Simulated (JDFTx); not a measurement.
## Electronic-structure run, with input and output: BeTe

- system: BeTe (F-43m, 2 atoms in the cell)
- method: Kohn-Sham DFT of a periodic cell, LDA, SG15-PBE-1.2, no spin polarisation (JDFTx 1.7.0 (patched build))

The structure derives from an entry of the Crystallography Open Database.

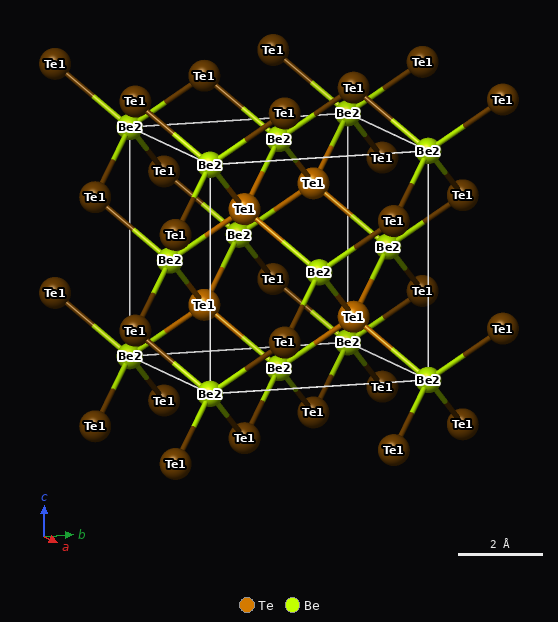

**Figure 1.** The input geometry (ball-and-stick view of the cell 4 times as large as that of the calculation, set on its symmetry axes, seen slightly off an axis; neighbours outside the cell are drawn fainter; atoms are numbered from 1 in the order of the input). An atom can appear more than once, as a periodic image.

**Results in brief**

- outcome: converged
- space group (tolerance 0.01 Å): F-43m (216)
- electrons treated: 20
- gap on the band path: 1.80 eV
- hardware: 1 thread of Arm Neoverse V1, 24 GiB of memory available, shared host
- wall time: 56 s
- peak memory: 0.08 GiB

**Remarks**

Notes on the run: WARNING: this pseudopotential is for another kind of functional than that of the calculation, 'lda-PW'. Points of doubt noted for this run: coarse mesh. The k-point mesh may be coarse for a cell of this size, so the results may not be converged.

**Input file**
```
include BeTe.lattice
coords-type Lattice
include BeTe.ionpos

ion-species pseudo/Te.upf
ion-species pseudo/Be.upf
elec-cutoff 40 320
elec-ex-corr lda-PW
elec-smearing Fermi 0.0018374661
elec-n-bands 16
electronic-minimize nIterations 30 energyDiffThreshold 1e-06
davidson-band-ratio 1.3
forces-output-coords Cartesian
include path.kpoints
symmetries none
fix-electron-density run.$VAR

dump-name bands.$VAR
dump End Ecomponents EigStats BandEigs Kpoints Forces
```

**File BeTe.lattice**
```
lattice \
    0.0000000000     5.2345413652     5.2345413652 \
    5.2345413652     0.0000000000     5.2345413652 \
    5.2345413652     5.2345413652     0.0000000000
```

**File BeTe.ionpos**
```
ion Te     0.7500000000     0.7500000000     0.7500000000 1
ion Be     0.0000000000     0.0000000000     0.0000000000 1
```

**File path.kpoints**
```
kpoint +0.0000000000 +0.0000000000 +0.0000000000 0.020000000000
kpoint +0.0714285714 +0.0000000000 +0.0714285714 0.020000000000
kpoint +0.1428571429 +0.0000000000 +0.1428571429 0.020000000000
kpoint +0.2142857143 +0.0000000000 +0.2142857143 0.020000000000
kpoint +0.2857142857 +0.0000000000 +0.2857142857 0.020000000000
kpoint +0.3571428571 +0.0000000000 +0.3571428571 0.020000000000
kpoint +0.4285714286 +0.0000000000 +0.4285714286 0.020000000000
kpoint +0.5000000000 +0.0000000000 +0.5000000000 0.020000000000
kpoint +0.5000000000 +0.0833333333 +0.5833333333 0.020000000000
kpoint +0.5000000000 +0.1666666667 +0.6666666667 0.020000000000
kpoint +0.5000000000 +0.2500000000 +0.7500000000 0.020000000000
kpoint +0.4375000000 +0.3125000000 +0.7500000000 0.020000000000
kpoint +0.3750000000 +0.3750000000 +0.7500000000 0.020000000000
kpoint +0.3281250000 +0.3281250000 +0.6562500000 0.020000000000
kpoint +0.2812500000 +0.2812500000 +0.5625000000 0.020000000000
kpoint +0.2343750000 +0.2343750000 +0.4687500000 0.020000000000
kpoint +0.1875000000 +0.1875000000 +0.3750000000 0.020000000000
kpoint +0.1406250000 +0.1406250000 +0.2812500000 0.020000000000
kpoint +0.0937500000 +0.0937500000 +0.1875000000 0.020000000000
kpoint +0.0468750000 +0.0468750000 +0.0937500000 0.020000000000
kpoint +0.0000000000 +0.0000000000 +0.0000000000 0.020000000000
kpoint +0.0833333333 +0.0833333333 +0.0833333333 0.020000000000
kpoint +0.1666666667 +0.1666666667 +0.1666666667 0.020000000000
kpoint +0.2500000000 +0.2500000000 +0.2500000000 0.020000000000
kpoint +0.3333333333 +0.3333333333 +0.3333333333 0.020000000000
kpoint +0.4166666667 +0.4166666667 +0.4166666667 0.020000000000
kpoint +0.5000000000 +0.5000000000 +0.5000000000 0.020000000000
kpoint +0.5250000000 +0.4500000000 +0.5250000000 0.020000000000
kpoint +0.5500000000 +0.4000000000 +0.5500000000 0.020000000000
kpoint +0.5750000000 +0.3500000000 +0.5750000000 0.020000000000
kpoint +0.6000000000 +0.3000000000 +0.6000000000 0.020000000000
kpoint +0.6250000000 +0.2500000000 +0.6250000000 0.020000000000
kpoint +0.5625000000 +0.2500000000 +0.6875000000 0.020000000000
kpoint +0.5000000000 +0.2500000000 +0.7500000000 0.020000000000
kpoint +0.5000000000 +0.2916666667 +0.7083333333 0.020000000000
kpoint +0.5000000000 +0.3333333333 +0.6666666667 0.020000000000
kpoint +0.5000000000 +0.3750000000 +0.6250000000 0.020000000000
kpoint +0.5000000000 +0.4166666667 +0.5833333333 0.020000000000
kpoint +0.5000000000 +0.4583333333 +0.5416666667 0.020000000000
kpoint +0.5000000000 +0.5000000000 +0.5000000000 0.020000000000
kpoint +0.4791666667 +0.4791666667 +0.5416666667 0.020000000000
kpoint +0.4583333333 +0.4583333333 +0.5833333333 0.020000000000
kpoint +0.4375000000 +0.4375000000 +0.6250000000 0.020000000000
kpoint +0.4166666667 +0.4166666667 +0.6666666667 0.020000000000
kpoint +0.3958333333 +0.3958333333 +0.7083333333 0.020000000000
kpoint +0.3750000000 +0.3750000000 +0.7500000000 0.020000000000
kpoint +0.6250000000 +0.2500000000 +0.6250000000 0.020000000000
kpoint +0.5833333333 +0.1666666667 +0.5833333333 0.020000000000
kpoint +0.5416666667 +0.0833333333 +0.5416666667 0.020000000000
kpoint +0.5000000000 +0.0000000000 +0.5000000000 0.020000000000
```

Launched with:
```bash
jdftx -c 1 -i bands.in -o bands.out
```

**Output**
```
*************** JDFTx 1.7.0 (patched build) ***************

Input parsed successfully to the following command list (including defaults):
[... the input with its defaults ...]

---------- Initializing the Grid ----------
R =
[            0      5.23454      5.23454  ]
[      5.23454            0      5.23454  ]
[      5.23454      5.23454            0  ]
unit cell volume = 286.857
G =
[  -0.600166   0.600166   0.600166  ]
[   0.600166  -0.600166   0.600166  ]
[   0.600166   0.600166  -0.600166  ]
Minimum fftbox size, Smin = [  60  60  60  ]
Chosen fftbox size, S = [  60  60  60  ]

---------- Initializing tighter grid for wavefunction operations ----------
R =
[            0      5.23454      5.23454  ]
[      5.23454            0      5.23454  ]
[      5.23454      5.23454            0  ]
unit cell volume = 286.857
G =
[  -0.600166   0.600166   0.600166  ]
[   0.600166  -0.600166   0.600166  ]
[   0.600166   0.600166  -0.600166  ]
Minimum fftbox size, Smin = [  44  44  44  ]
Chosen fftbox size, S = [  48  48  48  ]

---------- Exchange Correlation functional ----------
Initalized Slater LDA exchange.
Initalized Perdew-Wang LDA correlation.

---------- Setting up pseudopotentials ----------
Width of ionic core gaussian charges (only for fluid interactions / plotting) set to 0

Reading pseudopotential file 'pseudo/Te.upf':
  'Te' pseudopotential, 'PBE' functional
  WARNING: this pseudopotential is for another kind of functional than that of the calculation, 'lda-PW'.
  Generated using ONCVPSP code by D. R. Hamann
  16 valence electrons, 0 orbitals, 6 projectors, 602 radial grid points, with lMax = 2
  Core radius for overlap checks: 2.40 bohrs.

Reading pseudopotential file 'pseudo/Be.upf':
  'Be' pseudopotential, 'PBE' functional
  WARNING: this pseudopotential is for another kind of functional than that of the calculation, 'lda-PW'.
  Generated using ONCVPSP code by D. R. Hamann
  4 valence electrons, 0 orbitals, 4 projectors, 602 radial grid points, with lMax = 1
  Core radius for overlap checks: 1.95 bohrs.

Initialized 2 species with 2 total atoms.

Folded 50 k-points by 1x1x1 to 50 k-points.

---------- Setting up k-points, bands, fillings ----------
No reducable k-points.
Computing the number of bands and number of electrons
Calculating initial fillings.
nElectrons:  20.000000   nBands: 16   nStates: 50

----- Setting up reduced wavefunction bases (one per k-point) -----
average nbasis = 3464.840 , ideal nbasis = 3466.170

---------- Setting up ewald sum ----------
Optimum gaussian width for ewald sums = 2.377438 bohr.
Real space sum over 1331 unit cells with max indices [  5  5  5  ]
Reciprocal space sum over 2197 terms with max indices [  6  6  6  ]

---------- Allocating electronic variables ----------
Reading n from file 'run.n' ... done
Initializing wave functions:  (No orbitals for LCAO)  bandwidth-limited random numbers

----------- Band structure minimization -------------
Minimization will be done independently for each quantum number.

---- Minimization of quantum number:     0  [ +0.0000000 +0.0000000 +0.0000000 ]  0.040000000 ----
BandDavidson: Iter:   0  Eband: +0.344313831059745
BandDavidson: Iter:   1  Eband: +0.130744532486167  dEband: -2.135693e-01
BandDavidson: Iter:   2  Eband: -0.073997051497787  dEband: -2.047416e-01
BandDavidson: Iter:   3  Eband: -0.147725164556130  dEband: -7.372811e-02
[... 719 lines of inner loops ...]
BandDavidson: Iter:  10  Eband: -0.161696063839783  dEband: -1.504429e-06
BandDavidson: Iter:  11  Eband: -0.161696427853939  dEband: -3.640142e-07
BandDavidson: Converged (dEband<1.000000e-06)
	FillingsUpdate:  mu: +0.356444839  nElectrons: 20.000000

Dumping 'bands.eigStats' ...
	eMin: -3.328004 at state 18 ( [ +0.093750 +0.093750 +0.187500 ] spin 0 )
	HOMO: +0.322448 at state 20 ( [ +0.000000 +0.000000 +0.000000 ] spin 0 )
	mu  : +0.356445
	LUMO: +0.388446 at state 7 ( [ +0.500000 +0.000000 +0.500000 ] spin 0 )
	eMax: +0.819970 at state 7 ( [ +0.500000 +0.000000 +0.500000 ] spin 0 )
	HOMO-LUMO gap: +0.065998
	Optical gap  : +0.131714 at state 20 ( [ +0.000000 +0.000000 +0.000000 ] spin 0 )
Done!
```
